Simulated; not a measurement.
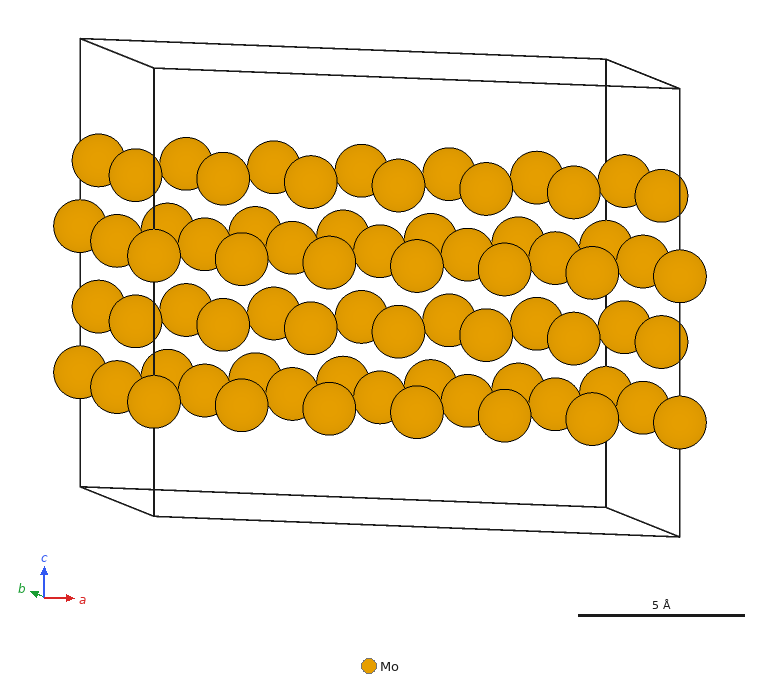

Figure 1. The starting structure (spheres-only view of the 1 × 2 repeat of the cell, with the vacuum cut short, seen slightly off an axis). An atom can appear more than once, as a periodic image.

Geometry relaxation, with input and output: Mo (part 1 of 3)

Mo (slab, 24 atoms in the cell), computed with DFT PBE, scalar-relativistic, plane waves, PAW, no spin polarisation.

The structure derives from an entry of the Crystallography Open Database. The input holds or restrains some coordinates. It belongs to a series of runs on one base structure; here: flat (1 1 0) slab.

### Log
```
Warning: crystal.symmetry: narrowed to the stabiliser of the k-point mesh — unitary ops 24 → 12; excluded 12 operations that carry a point of the 3×16×1 mesh (shift [0, 0, 0]) off the mesh (the run samples exactly the mesh kpoints.mp_grid names, as under crystal.symmetry.detect: false, and its converged state has the mesh's symmetry, not the crystal's; ε∞, the Born charges and the force constants of a linear response (`dielectric:` by the response, `phonons.method: dfpt`) are averaged over those of the crystal's operations that the state keeps within a tolerance, where `mesh_tensors`, `unaveraged_element` or `gamma_mean_max_change_ev_ang2` stands beside them; a row that `dielectric.field_direction` solves alone is averaged likewise, with nothing beside; a Γ-centred mesh of equal divisions is mapped onto itself by every operation and keeps the whole group, as does a half-shifted one under kpoints.further_shifts: images)
Engine: dft, x86_64-unknown-linux-gnu
Pseudopotentials: kind: paw
Pseudopotential: Mo, paw, valence charge 14, recommended cutoff 420 eV (normal), Mo.paw
Functional definition: PBE
  parameter kappa = 0.804
  parameter beta = 0.06672455060314922
  exchange = pbe_x(kappa = kappa, mu = beta*pi^2/3)
  correlation = pbe_c(beta = beta)
Crystal: 24 atoms, lattice volume = 887.338 Å³
Basis set: ecut = 420 eV, 17399 PW (Γ), exchange–correlation on 240×48×288 points (8 copies of the dense FFT grid, shifted against one another)
Bands: 202, of which v1, the nominal top of the filled ones, is band 168 counted from 1 (167 counted from 0)
Symmetry: 12 space group operations
k-points: 25 of 48
Non-local potential: Mo, projectors of the file, l = 0: 3, l = 1: 2, l = 2: 2, l = 3: 1
PAW form: soft (Blöchl's): semilocal exchange-correlation on the pseudo side does not see the compensation charge
PAW one-centre angular grid: Mo, 590 points (default); XC on 64 Gauss nodes
Initial density: superposition of atomic densities (neutral atoms: chi_scale 0, normalization atom), corrected by the library's trained network
Initial wavefunctions: pseudopotential atomic-orbital guess
Functional: x = pbe(κ = 0.804, μ = 0.2195149727645171), c = pbe(β = 0.06672455060314922)
SCF iter   1: F=—  HF=-118929.252832 eV  |F-HF|=—  |Δ(HF+E_count)|=         —  Δρ=4.39e-3  dr2=8.31e-1  ethr=1.77e-3  p=0.000 e·Å  D=6.38e-6 V/Å  ΔV_dip=-0.00 eV  dr2_dipole=2.57e-7  V_vac-E_F(+/−)=4.86/4.86 eV  ⟨swp⟩=9.4  Hψ=25019  notcnv=0
efield: sawtooth ramp at fractional position 0.7117 (placed from the atoms, in the widest stretch of the axis that holds none; the zero of the levels goes with the place), width 0.0400; the density the first Hamiltonian is built on has a dipole p = 0.000 e·Å; the dipole correction subtracts the counter field D = 6.38e-6 V/Å, which shifts the + side's vacuum level by -0.00 eV against the − side's; the planar-averaged density in the ramp window peaks in size at 6.3e-5 e/Å³
preconditioner: auto → LDOS  [metal: Δε(μ)=0.008 eV  Ē_g=3.709 eV  σ=0.100 eV  W_gap=0.05  n_scr=180 (ndim 8)  ℏωp=15.0 eV  f_vac=0.492  D(μ)=25.25/eV (n_scr^D=164)  β→1.0]
SCF iter   2: F=—  HF=-118929.232484 eV  |F-HF|=—  |Δ(HF+E_count)|=   2.03e-2  Δρ=2.02e-3  dr2=7.53e-2  ethr=2.47e-4  p=0.000 e·Å  D=5.57e-5 V/Å  ΔV_dip=-0.00 eV  dr2_dipole=7.59e-5  V_vac-E_F(+/−)=4.73/4.73 eV  ⟨swp⟩=2.3  Hψ=7335  notcnv=0  defer=85
SCF iter   3: F=—  HF=-118929.223287 eV  |F-HF|=—  |Δ(HF+E_count)|=   9.20e-3  Δρ=4.89e-4  dr2=7.40e-3  ethr=2.24e-5  p=0.000 e·Å  D=6.02e-6 V/Å  ΔV_dip=-0.00 eV  dr2_dipole=4.44e-7  V_vac-E_F(+/−)=4.74/4.74 eV  ⟨swp⟩=2.2  Hψ=7702  notcnv=0  defer=85
SCF iter   4: F=—  HF=-118929.222804 eV  |F-HF|=—  |Δ(HF+E_count)|=   4.83e-4  Δρ=1.38e-4  dr2=3.76e-4  ethr=2.20e-6  p=0.000 e·Å  D=7.19e-6 V/Å  ΔV_dip=-0.00 eV  dr2_dipole=6.97e-8  V_vac-E_F(+/−)=4.72/4.72 eV  ⟨swp⟩=3.0  Hψ=9061  notcnv=0  defer=55
SCF iter   5: F=—  HF=-118929.222832 eV  |F-HF|=—  |Δ(HF+E_count)|=   2.77e-5  Δρ=4.33e-5  dr2=3.44e-5  ethr=1.12e-7  p=0.000 e·Å  D=3.22e-7 V/Å  ΔV_dip=-0.00 eV  dr2_dipole=3.86e-9  V_vac-E_F(+/−)=4.72/4.72 eV  ⟨swp⟩=2.6  Hψ=7824  notcnv=0  defer=24
iter 6 did not close the SCF: its close was put off until two iterations running show no level that it waits for move by more than its bar (scf_convergence_deferred on its scf_iter line)
SCF iter   6: F=-118929.222848 eV  HF=-118929.222849 eV  |F-HF|=8.11e-7  |Δ(HF+E_count)|=   1.70e-5  Δρ=1.81e-5  dr2=7.58e-6  ethr=2.98e-9  p=0.000 e·Å  D=1.69e-6 V/Å  ΔV_dip=-0.00 eV  dr2_dipole=2.18e-9  V_vac-E_F(+/−)=4.72/4.72 eV  ⟨swp⟩=22.4  Hψ=51673  notcnv=0
iter 7 did not close the SCF: its close was put off until two iterations running show no level that it waits for move by more than its bar (scf_convergence_deferred on its scf_iter line)
SCF iter   7: F=-118929.222851 eV  HF=-118929.222851 eV  |F-HF|=3.31e-7  |Δ(HF+E_count)|=   2.79e-6  Δρ=5.48e-6  dr2=1.05e-6  ethr=2.26e-9  p=0.000 e·Å  D=1.06e-8 V/Å  ΔV_dip=-0.00 eV  dr2_dipole=1.76e-9  V_vac-E_F(+/−)=4.71/4.71 eV  ⟨swp⟩=11.3  Hψ=43109  notcnv=0
SCF iter   8: F=-118929.222852 eV  HF=-118929.222852 eV  |F-HF|=5.01e-8  |Δ(HF+E_count)|=   3.94e-7  Δρ=2.34e-6  dr2=8.73e-8  ethr=3.14e-10  p=0.000 e·Å  D=5.48e-7 V/Å  ΔV_dip=-0.00 eV  dr2_dipole=5.34e-11  V_vac-E_F(+/−)=4.71/4.71 eV  ⟨swp⟩=9.4  Hψ=39521  notcnv=0
SCF 1 converged in 8 iterations: F = -118929.222852 eV  dr2 = 8.73e-8
  greatest PAW one-centre occupation: 0.998 electrons in one spin orbital (limit 2), on the Mo atom at site 23 (counted from 0), in its partial waves of l = 0
relax step   1: F+E_penalty+E_count = -118929.22285168 eV  Δ(F+E_penalty+E_count) = +0.000e0 eV  max|allowed force component| = 6.105e-1 eV/Å  Δτ_max = 0.0000 Å  (8 SCF iters, dr2 threshold 1.00e-5 eV, accepted)
Initial density: handed on by an earlier stage of this run
Initial wavefunctions: those handed on with the density
iter 1 solved again at ethr=1.41e-3 eV; its pass at ethr=3.10e-3 eV (dr2=4.73e0 eV) is discarded
SCF iter   1: F=—  HF=-118929.470488 eV  |F-HF|=—  |Δ(HF+E_count)|=         —  Δρ=1.31e-2  dr2=4.68e0  ethr=1.41e-3  p=0.000 e·Å  D=1.42e-7 V/Å  ΔV_dip=-0.00 eV  dr2_dipole=2.15e-1  V_vac-E_F(+/−)=4.73/4.73 eV  ⟨swp⟩=1.4  Hψ=17600  notcnv=0  defer=152
efield: sawtooth ramp at fractional position 0.7117 (handed on by an earlier solve), width 0.0400; the density the first Hamiltonian is built on has a dipole p = 0.000 e·Å; the dipole correction subtracts the counter field D = 1.42e-7 V/Å, which shifts the + side's vacuum level by -0.00 eV against the − side's; the planar-averaged density in the ramp window peaks in size at 3.6e-6 e/Å³
preconditioner: auto → LDOS  [metal: Δε(μ)=0.002 eV  Ē_g=3.830 eV  σ=0.100 eV  W_gap=0.01  n_scr=180 (ndim 8)  ℏωp=15.0 eV  f_vac=0.501  D(μ)=24.48/eV (n_scr^D=164)  β→1.0]
SCF iter   2: F=—  HF=-118929.264015 eV  |F-HF|=—  |Δ(HF+E_count)|=   2.06e-1  Δρ=5.33e-3  dr2=8.72e-1  ethr=1.39e-3  p=0.055 e·Å  D=1.12e-2 V/Å  ΔV_dip=-0.24 eV  dr2_dipole=4.92e-3  V_vac-E_F(+/−)=4.47/4.71 eV  ⟨swp⟩=2.9  Hψ=7308  notcnv=0  defer=178
SCF iter   3: F=—  HF=-118929.178729 eV  |F-HF|=—  |Δ(HF+E_count)|=   8.53e-2  Δρ=2.21e-3  dr2=1.34e-1  ethr=2.59e-4  p=0.045 e·Å  D=9.16e-3 V/Å  ΔV_dip=-0.19 eV  dr2_dipole=4.29e-3  V_vac-E_F(+/−)=4.52/4.71 eV  ⟨swp⟩=3.2  Hψ=9698  notcnv=0  defer=386
SCF iter   4: F=—  HF=-118929.152535 eV  |F-HF|=—  |Δ(HF+E_count)|=   2.62e-2  Δρ=5.23e-4  dr2=6.47e-3  ethr=3.99e-5  p=0.052 e·Å  D=1.06e-2 V/Å  ΔV_dip=-0.22 eV  dr2_dipole=1.48e-4  V_vac-E_F(+/−)=4.49/4.71 eV  ⟨swp⟩=2.6  Hψ=8497  notcnv=0  defer=456
SCF iter   5: F=—  HF=-118929.153558 eV  |F-HF|=—  |Δ(HF+E_count)|=   1.02e-3  Δρ=1.50e-4  dr2=3.50e-4  ethr=1.93e-6  p=0.055 e·Å  D=1.12e-2 V/Å  ΔV_dip=-0.23 eV  dr2_dipole=4.04e-7  V_vac-E_F(+/−)=4.47/4.71 eV  ⟨swp⟩=2.7  Hψ=7581  notcnv=0  defer=460
SCF iter   6: F=—  HF=-118929.153721 eV  |F-HF|=—  |Δ(HF+E_count)|=   1.63e-4  Δρ=5.44e-5  dr2=5.15e-5  ethr=1.04e-7  p=0.057 e·Å  D=1.16e-2 V/Å  ΔV_dip=-0.24 eV  dr2_dipole=1.02e-6  V_vac-E_F(+/−)=4.46/4.70 eV  ⟨swp⟩=2.8  Hψ=7872  notcnv=0  defer=465
SCF iter   7: F=-118929.153745 eV  HF=-118929.153748 eV  |F-HF|=2.82e-6  |Δ(HF+E_count)|=   2.69e-5  Δρ=1.44e-5  dr2=5.38e-6  ethr=6.93e-9  p=0.058 e·Å  D=1.18e-2 V/Å  ΔV_dip=-0.25 eV  dr2_dipole=7.98e-7  V_vac-E_F(+/−)=4.46/4.70 eV  ⟨swp⟩=24.0  Hψ=55566  notcnv=0
SCF 2 converged in 7 iterations: F = -118929.153745 eV  dr2 = 5.38e-6
[... from here on the iterations of each SCF are left out, up to the last one ...]
  Residual-converged pass: ⟨swp⟩=1.0  Hψ=5150  notcnv=0  max |occ|·‖R‖ = 7.1e-9 eV (tolerance 1.0e-8 eV)  dr2=5.38e-6  dr2_onsite=5.61e-8  max |Δocc| = 4.9e-10
relax step   2: F+E_penalty+E_count = -118929.15374512 eV  Δ(F+E_penalty+E_count) = +6.911e-2 eV  max|allowed force component| = 8.567e-1 eV/Å  Δτ_max = 0.1941 Å  (7 SCF iters, dr2 threshold 2.33e-5 eV, rejected (line search))
efield: sawtooth ramp at fractional position 0.7117 (handed on by an earlier solve), width 0.0400; the density the first Hamiltonian is built on has a dipole p = 0.058 e·Å; the dipole correction subtracts the counter field D = 1.18e-2 V/Å, which shifts the + side's vacuum level by -0.25 eV against the − side's; the planar-averaged density in the ramp window peaks in size at 3.7e-6 e/Å³
preconditioner: auto → LDOS  [metal: Δε(μ)=0.004 eV  Ē_g=3.752 eV  σ=0.100 eV  W_gap=0.02  n_scr=180 (ndim 8)  ℏωp=15.0 eV  f_vac=0.494  D(μ)=24.19/eV (n_scr^D=152)  β→1.0]
SCF 3 converged in 9 iterations: F = -118929.398185 eV  dr2 = 2.52e-8
relax step   3: F+E_penalty+E_count = -118929.39818516 eV  Δ(F+E_penalty+E_count) = -1.753e-1 eV  max|allowed force component| = 2.347e-1 eV/Å  Δτ_max = 0.0952 Å  (9 SCF iters, accepted)
efield: sawtooth ramp at fractional position 0.7117 (handed on by an earlier solve), width 0.0400; the density the first Hamiltonian is built on has a dipole p = 0.036 e·Å; the dipole correction subtracts the counter field D = 7.44e-3 V/Å, which shifts the + side's vacuum level by -0.16 eV against the − side's; the planar-averaged density in the ramp window peaks in size at 4.1e-6 e/Å³
preconditioner: auto → LDOS  [metal: Δε(μ)=0.008 eV  Ē_g=3.756 eV  σ=0.100 eV  W_gap=0.04  n_scr=180 (ndim 8)  ℏωp=15.0 eV  f_vac=0.494  D(μ)=24.94/eV (n_scr^D=164)  β→1.0]
SCF 4 converged in 7 iterations: F = -118929.407931 eV  dr2 = 2.51e-7
relax step   4: F+E_penalty+E_count = -118929.40793150 eV  Δ(F+E_penalty+E_count) = -9.746e-3 eV  max|allowed force component| = 9.025e-2 eV/Å  Δτ_max = 0.0319 Å  (7 SCF iters, dr2 threshold 3.44e-6 eV, accepted)
efield: sawtooth ramp at fractional position 0.7117 (handed on by an earlier solve), width 0.0400; the density the first Hamiltonian is built on has a dipole p = 0.029 e·Å; the dipole correction subtracts the counter field D = 6.01e-3 V/Å, which shifts the + side's vacuum level by -0.13 eV against the − side's; the planar-averaged density in the ramp window peaks in size at 3.6e-6 e/Å³
preconditioner: auto → LDOS  [metal: Δε(μ)=0.004 eV  Ē_g=3.748 eV  σ=0.100 eV  W_gap=0.02  n_scr=180 (ndim 8)  ℏωp=15.0 eV  f_vac=0.493  D(μ)=24.72/eV (n_scr^D=164)  β→1.0]
SCF 5 converged in 6 iterations: F = -118929.411926 eV  dr2 = 9.97e-7
relax step   5: F+E_penalty+E_count = -118929.41192640 eV  Δ(F+E_penalty+E_count) = -3.995e-3 eV  max|allowed force component| = 7.979e-4 eV/Å  Δτ_max = 0.0138 Å  (6 SCF iters, dr2 threshold 1.20e-6 eV, accepted)
iter 1 solved again at ethr=2.93e-10 eV; its pass at ethr=3.10e-3 eV (dr2=9.83e-7 eV) is discarded
SCF iter   1: F=—  HF=-118929.411892 eV  |F-HF|=—  |Δ(HF+E_count)|=         —  Δρ=6.25e-6  dr2=9.89e-7  ethr=2.93e-10  p=0.030 e·Å  D=6.06e-3 V/Å  ΔV_dip=-0.13 eV  dr2_dipole=3.05e-8  V_vac-E_F(+/−)=4.58/4.71 eV  ⟨swp⟩=1.0  Hψ=11850  notcnv=0
efield: sawtooth ramp at fractional position 0.7117 (handed on by an earlier solve), width 0.0400; the density the first Hamiltonian is built on has a dipole p = 0.030 e·Å; the dipole correction subtracts the counter field D = 6.06e-3 V/Å, which shifts the + side's vacuum level by -0.13 eV against the − side's; the planar-averaged density in the ramp window peaks in size at 3.6e-6 e/Å³
preconditioner: auto → LDOS  [metal: Δε(μ)=0.004 eV  Ē_g=3.749 eV  σ=0.100 eV  W_gap=0.02  n_scr=180 (ndim 8)  ℏωp=15.0 eV  f_vac=0.494  D(μ)=24.81/eV (n_scr^D=164)  β→1.0]
SCF iter   2: F=—  HF=-118929.411927 eV  |F-HF|=—  |Δ(HF+E_count)|=   3.53e-5  Δρ=4.31e-6  dr2=3.87e-7  ethr=2.93e-10  p=0.030 e·Å  D=6.08e-3 V/Å  ΔV_dip=-0.13 eV  dr2_dipole=2.31e-8  V_vac-E_F(+/−)=4.58/4.71 eV  ⟨swp⟩=2.0  Hψ=6954  notcnv=0
SCF iter   3: F=-118929.411927 eV  HF=-118929.411927 eV  |F-HF|=5.51e-8  |Δ(HF+E_count)|=   1.49e-8  Δρ=1.57e-6  dr2=8.12e-8  ethr=2.98e-11  p=0.030 e·Å  D=6.09e-3 V/Å  ΔV_dip=-0.13 eV  dr2_dipole=6.08e-9  V_vac-E_F(+/−)=4.58/4.71 eV  ⟨swp⟩=9.7  Hψ=39872  notcnv=0
SCF 6 converged in 3 iterations: F = -118929.411927 eV  dr2 = 8.12e-8
relax step   6: F+E_penalty+E_count = -118929.41192699 eV  Δ(F+E_penalty+E_count) = -5.931e-7 eV  max|allowed force component| = 7.954e-4 eV/Å  Δτ_max = 0.0000 Å  (3 SCF iters, accepted)
```

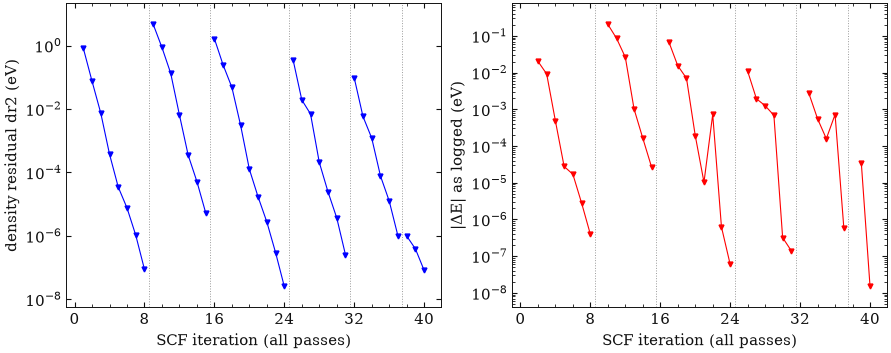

Figure 2. Convergence of the self-consistent field: density residual dr2 and size of the energy change against the SCF iteration. The dotted lines part the SCF passes of the relaxation: geometry steps, rejected trials and re-solves on a re-selected basis. The 6 passes take 3 to 9 iterations each, 40 in all.

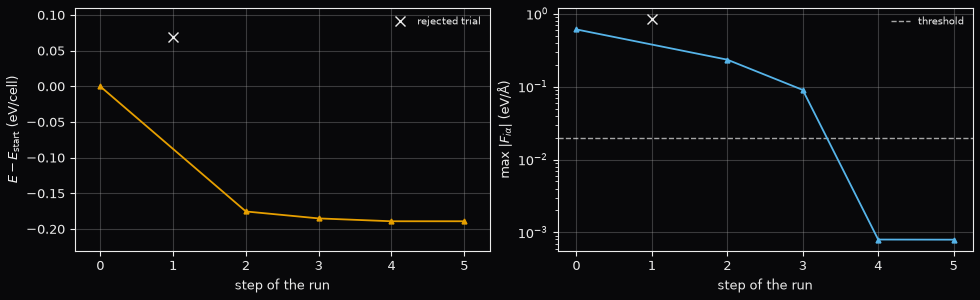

Figure 3. Progress of the restrained relaxation, step by step (the first geometry is step 0 here and step 1 in the log).

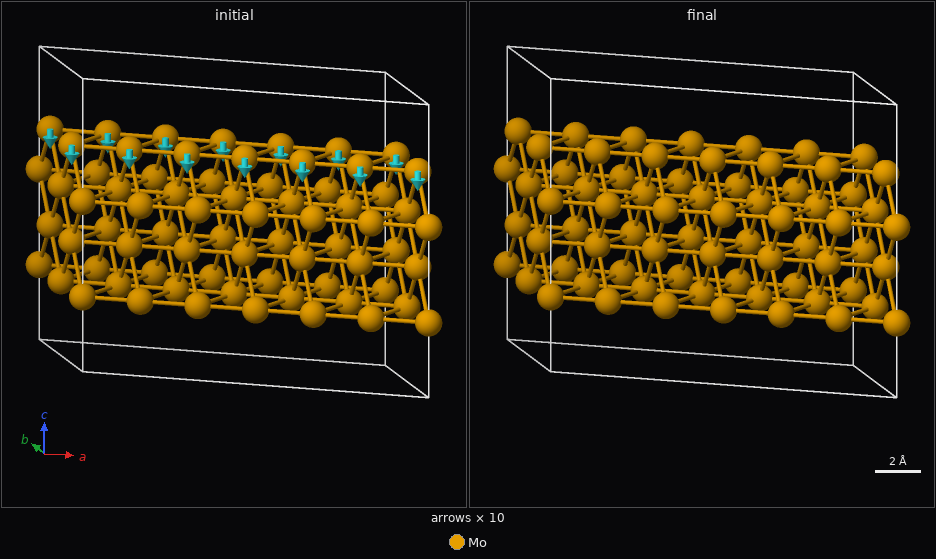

Figure 4. Before (left) and after (right) the restrained relaxation, at one scale (ball-and-stick view of the 1 × 2 repeat of the cell, with the vacuum cut short, seen slightly off an axis). The teal arrows give the displacements, magnified 10 times. Over 5 geometry steps the energy falls by 0.189 eV per cell of the calculation. The largest force component left free by the constraints goes from 0.61 to 0.0008 eV/Å. The line search rejected the trial step at point 1 (counted from 0) and went back. The largest moves, 0.093 Å, are those of Mo14, Mo16, Mo18, Mo20, Mo22 and Mo24. The lattice vectors keep their values. Among the contacts that change: Mo13–Mo14 2.737 → 2.657 Å. Among the angles that change: Mo13–Mo14–Mo13 70.5° → 73.0°. (Atoms are counted from 1 in the order of the input.)
